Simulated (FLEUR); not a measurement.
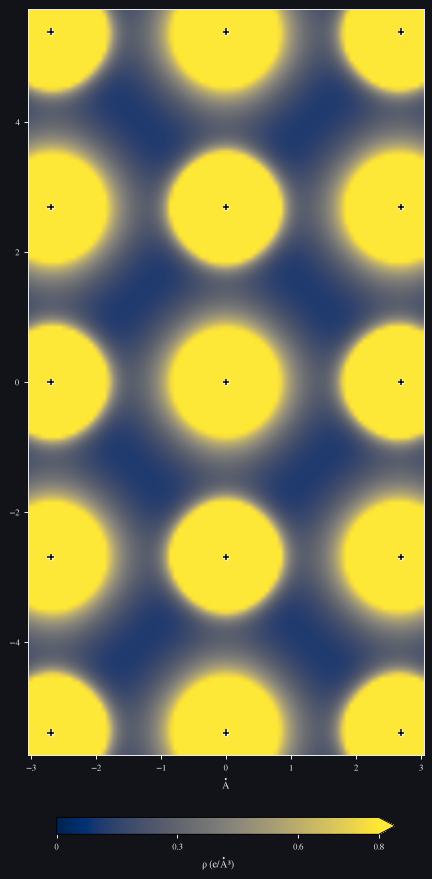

The total electron density on a plane through atoms (crosses mark nuclei in the plane).

These are results of Kohn-Sham DFT of a periodic cell, PBE, all-electron (FLEUR), not measurements.

Candidates:
A. ZnS, a = 6.62 Å, b = 3.82 Å, c = 3.82 Å, α = 90.00°, β = 125.26°, γ = 90.00°. Space group Cm; changed on purpose from its base cell (atoms moved at random by about 0.05 A); spin-polarised.
B. ScAs, a = 5.39 Å, b = 5.39 Å, c = 5.39 Å, α = 90.00°, β = 90.00°, γ = 90.00°. Space group Fm-3m.
C. Au, a = 4.07 Å, b = 4.07 Å, c = 4.07 Å, α = 90.00°, β = 90.00°, γ = 90.00°. Space group Fm-3m.

Which candidate gave the map?

Answer. Candidate B: ScAs on the (001) plane of the conventional cell, which holds As and Sc. Sc–As (2.70 Å): ρ at the midpoint is about 0.3 e/Å³.

Cost: 3 timed runs behind this took 23 s to 2.3 min of wall time each, on one thread of Arm Neoverse V2 or Intel Xeon Platinum 8488C (Sapphire Rapids). The hosts were shared with other jobs, which can slow a run.
